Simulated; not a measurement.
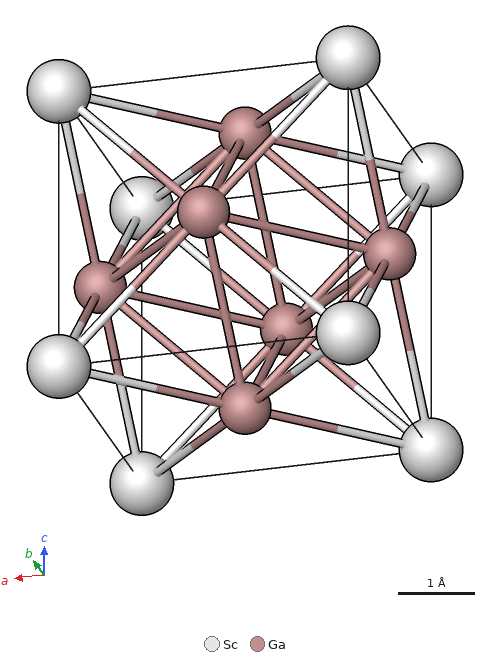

Lattice vibrations of solid ScGa$_{3}$, space group Pm-3m (No. 221), at the zone centre. The picture is a ball-and-stick view of the cell of the calculation, seen from a free direction.

Level of theory: DFT LDA, scalar-relativistic, plane waves, PAW. Set-up: plane-wave cutoff 420 eV; k-point mesh 10 × 10 × 10; occupations fermi dirac; smearing width 0.15 eV; no spin polarisation.

The frequencies depend somewhat on the k-mesh and the smearing.

**List the optical modes.**

The calculation's cell holds 4 atoms, so there are 9 optical modes, in 3 levels. The optical modes span 2T₁u + T₂u. No level is unstable.

| level | symmetry | frequency (cm⁻¹) | activity |
| --- | --- | --- | --- |
| 1 | T₁u | 136 | infrared-active |
| 2 | T₂u | 137 | silent |
| 3 | T₁u | 263 | infrared-active |

In this calculation the crystal has no gap, so free carriers would screen its infrared response.

The modes drawn as arrows (one member of each degenerate set):

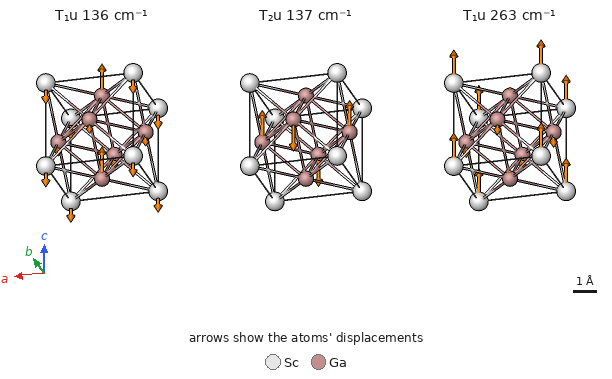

A run of the LDA phonon calculation behind this needed 3 min on one thread of Arm Neoverse V2, with a peak memory of 1.7 GiB. Command: `dft run input.yaml --threads 1 --pin off --max-ram 3072MiB --backend cpu --events-out ev --progress --plain --runs-dir out`. The host was shared, so the time is rough. The program was a development build.
